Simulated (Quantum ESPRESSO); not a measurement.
# Ni: projected density-of-states run (part 2 of 2)

Ni (1 atom in the cell); Kohn-Sham DFT of a periodic cell, WC, GBRV 1.5 PBE (Quantum ESPRESSO 7.5); cutoff 612.26 eV, 13×13×13 k-mesh, methfessel-paxton of 0.2 eV, non-collinear spins. The structure derives from a Materials Project entry.

Geometry of the input (Å; fractional positions):
```
-1.3837  1.3837  1.3837
1.3837  -1.3837  1.3837
1.3837  1.3837  -1.3837
Ni 0.0000  0.0000  0.0000
```

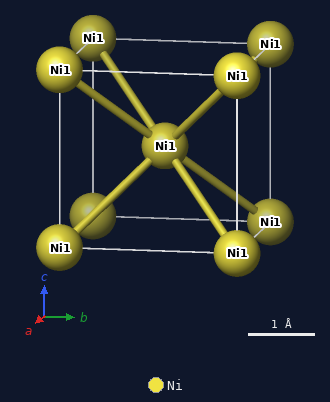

Figure 1. The input geometry (ball-and-stick view of the cell 2 times as large as that of the calculation, set on its symmetry axes, seen slightly off an axis; atoms are numbered from 1 in the order of the input).

## File pp_density.out
```
This program is part of the open-source Quantum ESPRESSO suite
     for quantum simulation of materials; please cite
         "P. Giannozzi et al., J. Phys.:Condens. Matter 21 395502 (2009);
         "P. Giannozzi et al., J. Phys.:Condens. Matter 29 465901 (2017);
         "P. Giannozzi et al., J. Chem. Phys. 152 154105 (2020);
          URL
     in publications or presentations arising from this work. More details at

     ./tmp/pwscf.save/

     IMPORTANT: XC functional enforced from input :
     Exchange-correlation= WC
                           (   1   4  11   4   0   0   0)
     Any further DFT definition will be discarded
     Please, verify this is what you really want

     G-vector sticks info
     --------------------
     sticks:   dense  smooth     PW     G-vecs:    dense   smooth      PW
     Sum         553     277     99                 8247     2899     627

     Using Slab Decomposition

     Check: negative core charge=   -0.000008

     Calling punch_plot, plot_num =   0
     Writing data to file  density.dat
     Reading data from file  density.dat

     Writing data to be plotted to file density.cube
     Plot Type: 3D                     Output format: Gaussian cube

=------------------------------------------------------------------------------=
   JOB DONE.
=------------------------------------------------------------------------------=
```

## File pp_potential.out
```
This program is part of the open-source Quantum ESPRESSO suite
     for quantum simulation of materials; please cite
         "P. Giannozzi et al., J. Phys.:Condens. Matter 21 395502 (2009);
         "P. Giannozzi et al., J. Phys.:Condens. Matter 29 465901 (2017);
         "P. Giannozzi et al., J. Chem. Phys. 152 154105 (2020);
          URL
     in publications or presentations arising from this work. More details at

     ./tmp/pwscf.save/

     IMPORTANT: XC functional enforced from input :
     Exchange-correlation= WC
                           (   1   4  11   4   0   0   0)
     Any further DFT definition will be discarded
     Please, verify this is what you really want

     G-vector sticks info
     --------------------
     sticks:   dense  smooth     PW     G-vecs:    dense   smooth      PW
     Sum         553     277     99                 8247     2899     627

     Using Slab Decomposition

     Check: negative core charge=   -0.000008

     Calling punch_plot, plot_num =  11
     Writing data to file  potential.dat
     Reading data from file  potential.dat

     Writing data to be plotted to file potential.cube
     Plot Type: 3D                     Output format: Gaussian cube

=------------------------------------------------------------------------------=
   JOB DONE.
=------------------------------------------------------------------------------=
```

## File nscf.out
```
This program is part of the open-source Quantum ESPRESSO suite
     for quantum simulation of materials; please cite
         "P. Giannozzi et al., J. Phys.:Condens. Matter 21 395502 (2009);
         "P. Giannozzi et al., J. Phys.:Condens. Matter 29 465901 (2017);
         "P. Giannozzi et al., J. Chem. Phys. 152 154105 (2020);
          URL
     in publications or presentations arising from this work. More details at

     IMPORTANT: XC functional enforced from input :
     Exchange-correlation= WC
                           (   1   4  11   4   0   0   0)
     Any further DFT definition will be discarded
     Please, verify this is what you really want

     Atomic positions and unit cell read from directory:
     ./tmp/pwscf.save/

     Fixed quantization axis for GGA:     1.000000    0.000000    0.000000
     Message from routine setup:
     using ibrav=0 with symmetry is DISCOURAGED, use correct ibrav instead
     [opt_tetra]  Optimized tetrahedron method is used.

     G-vector sticks info
     --------------------
     sticks:   dense  smooth     PW     G-vecs:    dense   smooth      PW
     Sum         553     277    117                 8247     2899     791

     Using Slab Decomposition

     bravais-lattice index     =            0
     lattice parameter (alat)  =       4.5290  a.u.
     unit-cell volume          =      71.5150 (a.u.)^3
     number of atoms/cell      =            1
     number of atomic types    =            1
     number of electrons       =        18.00
     number of Kohn-Sham states=           36
     kinetic-energy cutoff     =      45.0000  Ry
     charge density cutoff     =     360.0000  Ry
     Exchange-correlation= WC
                           (   1   4  11   4   0   0   0)
     Noncollinear calculation without spin-orbit

     celldm(1)=   4.529041  celldm(2)=   0.000000  celldm(3)=   0.000000
     celldm(4)=   0.000000  celldm(5)=   0.000000  celldm(6)=   0.000000

     crystal axes: (cart. coord. in units of alat)
               a(1) = (  -0.577350   0.577350   0.577350 )
               a(2) = (   0.577350  -0.577350   0.577350 )
               a(3) = (   0.577350   0.577350  -0.577350 )

     reciprocal axes: (cart. coord. in units 2 pi/alat)
               b(1) = (  0.000000  0.866025  0.866025 )
               b(2) = (  0.866025  0.000000  0.866025 )
               b(3) = (  0.866025  0.866025  0.000000 )

     PseudoPot. # 1 for Ni read from file:
     ni_pbe_v1.4.uspp.F.UPF
     Pseudo is Ultrasoft + core correction, Zval = 18.0
     Generated by new atomic code, or converted to UPF format
     Using radial grid of  865 points,  6 beta functions with:
                l(1) =   0
                l(2) =   0
                l(3) =   1
                l(4) =   1
                l(5) =   2
                l(6) =   2
     Q(r) pseudized with 10 coefficients,  rinner =    0.980   0.980   0.980
                                                       0.980   0.980

     atomic species   valence    mass     pseudopotential
     Ni               18.00    58.69340     Ni( 1.00)

     16 Sym. Ops., with inversion, found

   Cartesian axes

     site n.     atom                  positions (alat units)
         1        Ni     tau(   1) = (   0.0000000   0.0000000   0.0000000  )

     number of k points=   641 (tetrahedron method)

     Number of k-points >= 100: set verbosity='high' to print them.

     Dense  grid:     8247 G-vectors     FFT dimensions: (  27,  27,  27)

     Smooth grid:     2899 G-vectors     FFT dimensions: (  20,  20,  20)

     Check: negative core charge=   -0.000008
     Generating pointlists ...
     new r_m :   0.4125 (alat units)  1.8682 (a.u.) for type    1

     The potential is recalculated from file :
     ./tmp/pwscf.save/charge-density

     Starting wfcs are   26 randomized atomic wfcs +   10 random wfcs

     Band Structure Calculation
     Davidson diagonalization with overlap

     ethr =  5.56E-11,  avg # of iterations = 18.3

     End of band structure calculation

     Number of k-points >= 100: set verbosity='high' to print the bands.

     the Fermi energy is    18.1730 ev
     (compare with:    18.1548 eV, computed in scf)

=------------------------------------------------------------------------------=
   JOB DONE.
=------------------------------------------------------------------------------=
```

## File projwfc.out
```
This program is part of the open-source Quantum ESPRESSO suite
     for quantum simulation of materials; please cite
         "P. Giannozzi et al., J. Phys.:Condens. Matter 21 395502 (2009);
         "P. Giannozzi et al., J. Phys.:Condens. Matter 29 465901 (2017);
         "P. Giannozzi et al., J. Chem. Phys. 152 154105 (2020);
          URL
     in publications or presentations arising from this work. More details at

     ./tmp/pwscf.save/

     IMPORTANT: XC functional enforced from input :
     Exchange-correlation= WC
                           (   1   4  11   4   0   0   0)
     Any further DFT definition will be discarded
     Please, verify this is what you really want

     G-vector sticks info
     --------------------
     sticks:   dense  smooth     PW     G-vecs:    dense   smooth      PW
     Sum         553     277    117                 8247     2899     791

     Using Slab Decomposition

     Check: negative core charge=   -0.000008

     Optimized tetrahedron method (read from file)
     [opt_tetra]  Optimized tetrahedron method is used.

     Calling projwave ....

  Problem Sizes
  natomwfc =           26
  nbnd     =           36
  nkstot   =          641
  npwx     =          376
  nkb      =           18

     Atomic states used for projection
     (read from pseudopotential files):

     state #   1: atom   1 (Ni ), wfc  1 (l=0 m= 1 s_z= 0.5)
     state #   2: atom   1 (Ni ), wfc  1 (l=0 m= 1 s_z=-0.5)
     state #   3: atom   1 (Ni ), wfc  2 (l=1 m= 1 s_z= 0.5)
     state #   4: atom   1 (Ni ), wfc  2 (l=1 m= 2 s_z= 0.5)
     state #   5: atom   1 (Ni ), wfc  2 (l=1 m= 3 s_z= 0.5)
     state #   6: atom   1 (Ni ), wfc  2 (l=1 m= 1 s_z=-0.5)
     state #   7: atom   1 (Ni ), wfc  2 (l=1 m= 2 s_z=-0.5)
     state #   8: atom   1 (Ni ), wfc  2 (l=1 m= 3 s_z=-0.5)
     state #   9: atom   1 (Ni ), wfc  3 (l=2 m= 1 s_z= 0.5)
     state #  10: atom   1 (Ni ), wfc  3 (l=2 m= 2 s_z= 0.5)
     state #  11: atom   1 (Ni ), wfc  3 (l=2 m= 3 s_z= 0.5)
     state #  12: atom   1 (Ni ), wfc  3 (l=2 m= 4 s_z= 0.5)
     state #  13: atom   1 (Ni ), wfc  3 (l=2 m= 5 s_z= 0.5)
     state #  14: atom   1 (Ni ), wfc  3 (l=2 m= 1 s_z=-0.5)
     state #  15: atom   1 (Ni ), wfc  3 (l=2 m= 2 s_z=-0.5)
     state #  16: atom   1 (Ni ), wfc  3 (l=2 m= 3 s_z=-0.5)
     state #  17: atom   1 (Ni ), wfc  3 (l=2 m= 4 s_z=-0.5)
     state #  18: atom   1 (Ni ), wfc  3 (l=2 m= 5 s_z=-0.5)
     state #  19: atom   1 (Ni ), wfc  4 (l=0 m= 1 s_z= 0.5)
     state #  20: atom   1 (Ni ), wfc  4 (l=0 m= 1 s_z=-0.5)
     state #  21: atom   1 (Ni ), wfc  5 (l=1 m= 1 s_z= 0.5)
     state #  22: atom   1 (Ni ), wfc  5 (l=1 m= 2 s_z= 0.5)
     state #  23: atom   1 (Ni ), wfc  5 (l=1 m= 3 s_z= 0.5)
     state #  24: atom   1 (Ni ), wfc  5 (l=1 m= 1 s_z=-0.5)
     state #  25: atom   1 (Ni ), wfc  5 (l=1 m= 2 s_z=-0.5)
     state #  26: atom   1 (Ni ), wfc  5 (l=1 m= 3 s_z=-0.5)

[... projections at each k point ...]
Lowdin Charges:

     Atom #   1: total charge =  17.9654, s =  2.4369, p =  7.0512, d =  8.4773,
                 spin up      =   8.9827, s =  1.2184,
                 spin up      =   8.9827, p =  3.5256,
                 spin up      =   8.9827, d =  4.2387,
                 spin down    =   8.9827, s =  1.2184,
                 spin down    =   8.9827, p =  3.5256,
                 spin down    =   8.9827, d =  4.2387,
                 polarization =  -0.0000, s =  0.0000, p =  0.0000, d = -0.0000,
     Spilling Parameter:   0.0019

=------------------------------------------------------------------------------=
   JOB DONE.
=------------------------------------------------------------------------------=
```

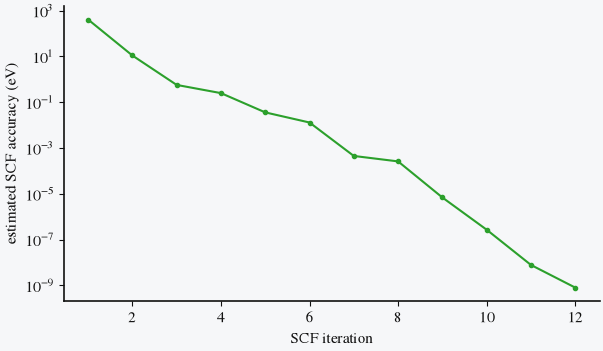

Figure 2. Convergence of the self-consistent field: estimated SCF accuracy against the iteration. The field takes 12 iterations in all.

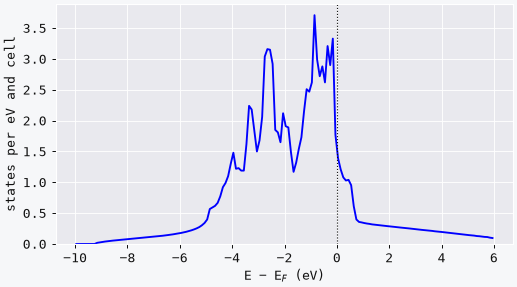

Figure 3. Density of states from the levels on the mesh of the run, whose fine structure reflects that mesh, with energies from the Fermi level of the run. At the top of the window the curve may fall because the computed bands end.

The Quantum ESPRESSO run behind this took 3 min of wall time on one thread of Arm Neoverse V1. The host was shared, so the time is rough.
